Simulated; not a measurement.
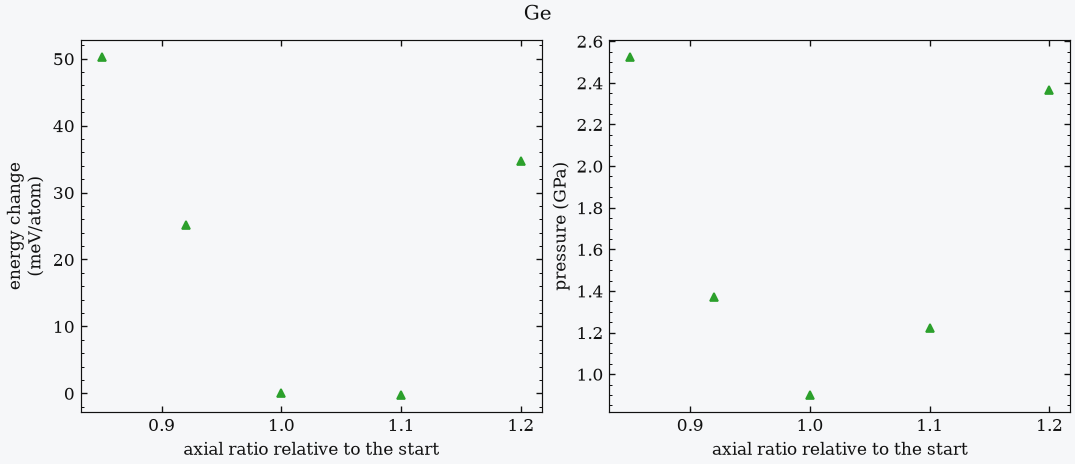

The picture above shows the energy change and pressure against relative axial ratio for Ge, space group Cmcm (No. 63).

Structure:
```
CELL_PARAMETERS angstrom
1.48805 -2.59469 0.00000
1.48805 2.59469 0.00000
0.00000 0.00000 4.72760
ATOMIC_POSITIONS crystal
Ge 0.66655 0.33345 0.25000
Ge 0.33345 0.66655 0.75000
```

How it was computed, with an electronic-structure code: deformation of a crystal at fixed volume, lengths along the axis scaled against those across it, fractional coordinates fixed, by plane-wave density functional theory with PAW datasets, free energies less that of the undisturbed cell, pressure positive in compression; scalar-relativistic. Level: PBE with D3(BJ), no spin polarisation.

wave cutoff 420 eV; k mesh 20×20×12; occupations Gaussian; smearing width 0.15 eV; k shift (0, 0, 0) (mesh steps); start as given; path axial; axis direction (0, 0, 1) (Cartesian unit vector).

Q: At which relative axial ratio is the energy change least?

A: The lowest computed point is at relative axial ratio 1.10 (−0.28 meV/atom).

Q: Read off the course of the pressure.

A: It goes from 2.524 GPa at relative axial ratio 0.85 to 2.364 GPa at 1.20, not monotonically, with a low of 0.899 GPa at 1.00.

Caveats: reference crystal is not relaxed; the atomic fractions, and in a volume scan the shape, are frozen while scaling, which makes layered, chain and framework solids too stiff.

Time and hardware: 5 of the runs behind this (PBE+D3(BJ) single point; inputs of 2 atoms) took 41 to 45 s of wall time each (median 43 s), on one thread (processor not recorded). The program was a development build.
